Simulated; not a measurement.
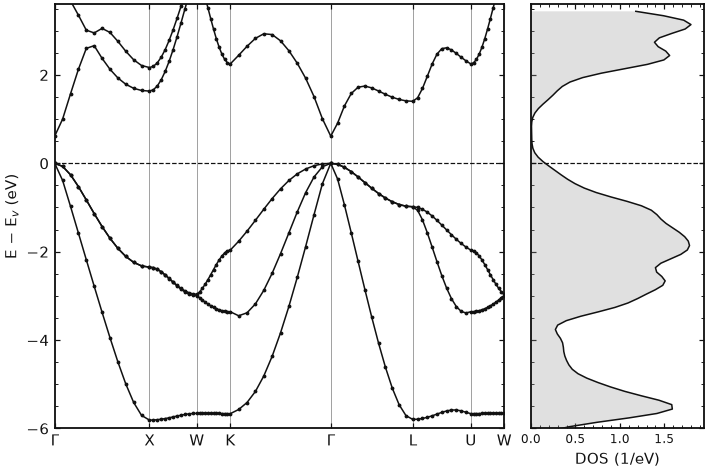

Band structure and density of states. Energies are counted from the top of the valence band. The path runs straight from each named point to the next. The DOS curve is built from the levels of the k mesh with Gaussians 0.55 eV wide, which also blur the band edges; ripples of that width can come from the mesh.

Q: Which Bravais lattice do the labels of the path belong to?

A: A face-centred cubic lattice: the path Γ–X–W–K–Γ–L–U–W runs through the special points of its Brillouin zone.

System: zincblende InP, space group F-43m, 2 atoms in the primitive cell.

```
In P
1.0
     0.00000    2.93050    2.93050
     2.93050    0.00000    2.93050
     2.93050    2.93050    0.00000
In P
1 1
Direct
  0.00000 0.00000 0.00000
  0.75000 0.75000 0.75000
```

Method: PBEsol, all-electron LAPW, inner shells corrected to Dirac's equation, no spin polarisation, no spin-orbit coupling, 8×8×8 k mesh, Fermi-Dirac smearing of 0.05 eV.

Q: What does the band structure say about the gap?

A: A semiconductor. The gap along this path is 0.61 eV and direct: both edges lie at Γ.

Q: What are the direct gaps at L, Γ and U?

A: The direct gaps are 2.39 eV at L, 0.61 eV at Γ and 4.21 eV at U.

Q: How many bands meet at the valence-band top?

A: Three bands meet at the valence-band top at Γ: it is triply degenerate (spin aside).

Spin-orbit coupling is left out, which matters for In. LDA, GGA and most meta-GGA functionals understate gaps.

Cost: the PBEsol band structure behind this (2 atoms in its input) took 21 s on one thread of Arm Neoverse V1, with a peak memory of 0.27 GiB. Launch command: `dft run input.yaml --threads 1 --pin off --max-ram 3072MiB --backend cpu --events-out ev --progress --plain --runs-dir out`. The host was shared, and the program was a development build.
